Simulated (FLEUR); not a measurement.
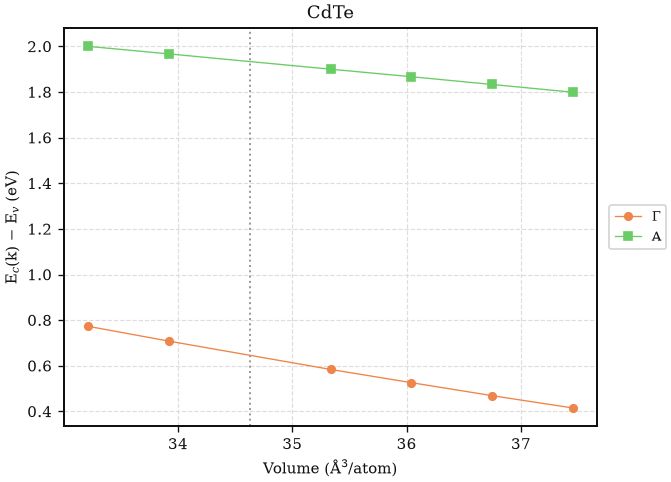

Lowest conduction level at each named k point, counted from the valence-band top at Γ. One run is left out (dotted line).

System: wurtzite CdTe, space group P6_3mc, 4 atoms in the cell. The cell is scaled at fixed shape and fractional positions. At 35.33 Å³/atom, a = 4.633 Å, c = 7.602 Å (hexagonal axes). FLEUR; PBEsol, all-electron, no spin polarisation, no spin-orbit coupling, 7×7×4 k mesh, Fermi-Dirac smearing of 0.05 eV.

| volume | Γ (eV) | A (eV) |
| --- | --- | --- |
| 33.21 Å³/atom | 0.77 | 2.00 |
| 33.92 Å³/atom | 0.71 | 1.97 |
| 35.33 Å³/atom | 0.58 | 1.90 |
| 36.04 Å³/atom | 0.53 | 1.87 |
| 36.75 Å³/atom | 0.47 | 1.83 |
| 37.45 Å³/atom | 0.41 | 1.80 |

> Fill in the row for 34.63 Å³/atom.

Fits through the other points against the logarithm of the volume give 0.65 eV at Γ and 1.93 eV at A (straight lines). The run itself gives 0.65 and 1.94 eV, within 0.01 eV of the estimates.

> Which of these conduction levels is lowest, and does that change?

The lowest is the one at Γ, over the whole range, so among these points the gap stays direct.

> What are the deformation potentials dE/d ln V?

Straight lines against ln V have slopes of −3.0 eV at Γ and −1.7 eV at A.

Spin-orbit coupling is left out, which matters for Te. LDA, GGA and most meta-GGA functionals understate gaps. The usual form of CdTe is zincblende.

Wall time of the runs with 4 atoms in the input: PBEsol equation of state (6 runs), 4.7 to 6.1 min each; PBEsol single point, 6 min. They ran on 4 MPI ranks of Intel Xeon Platinum 8175M (Skylake/Cascade Lake). Launch command: `inpgen -f crystal.txt -profile fastHighL; mpirun -n 4 fleur_MPI -pe_per_kpt 1`. The times give a sense of scale, and aren't a controlled comparison. The hosts were shared with other jobs, which can slow a run.
